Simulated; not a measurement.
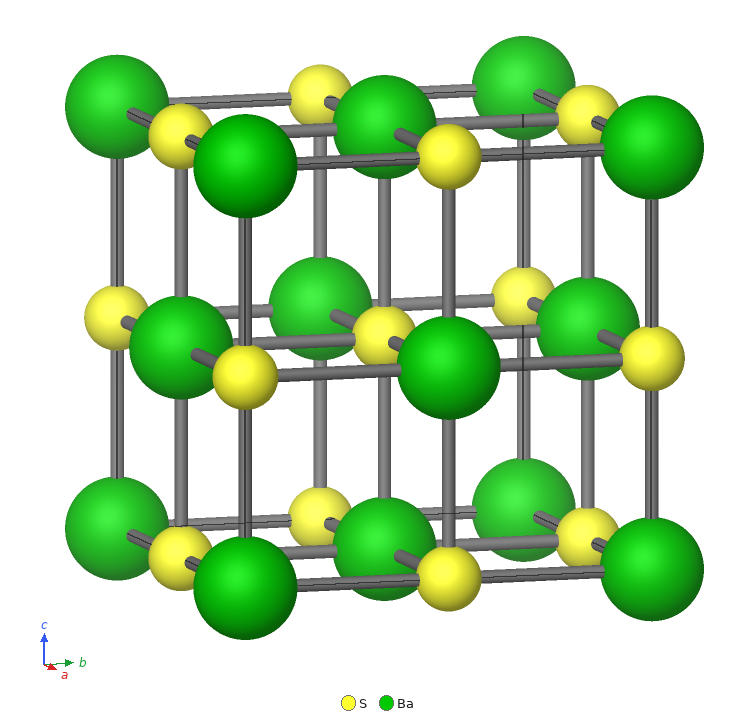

Ball-and-stick drawing of the structure, looking slightly off an axis. The frame is the conventional unit cell; atoms at its boundary are shown with their periodic copies. Cell: a = 6.38 Å, b = 6.38 Å, c = 6.38 Å, α = 90.00°, β = 90.00°, γ = 90.00°.

Origin: a structure as deposited in the Crystallography Open Database, scaled to 99.5 % of the listed volume; unrelaxed. An electronic-structure calculation with the program was run on it.

Write a short crystallographic description.

The formula is BaS. The structure has Fm-3m (No. 225) symmetry and a face-centred cubic lattice. In terms of structure types, this is rock salt (NaCl type). Cell content 4 Ba, 4 S; Z = 4. S sits among six Ba in an octahedral arrangement at about 3.2 Å. The coordination shell of Ba holds six S in an octahedral arrangement at about 3.2 Å. The bonds build a three-dimensional framework.

Results below were computed with an electronic-structure code, DFT, PAW plane waves, PBE; the settings were wavefunction cutoff 420 eV, k-points about 0.24 Å⁻¹ apart, Gaussian smearing of 0.053 eV, no spin polarisation.

What is the electronic character?

A semiconductor at this level, with a gap of 2.26 eV on the k-mesh.

Predict the Bader charges.

Ba +1.41 e; S -1.41 e.

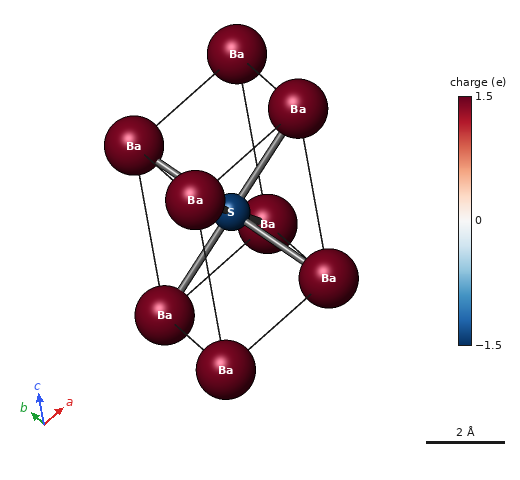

The atoms coloured by those charges. The run's cell of 2 atoms is drawn, so axes and origin can differ from the first picture.

Does the calculation find this structure at rest?

No. All forces vanish to within 0.01 eV/Å. The pressure is 1.1 GPa, so the cell would expand.

Cost: the run behind this (2 atoms in its input) took 9.2 s of wall time on one thread (processor not recorded). The program was a development build.
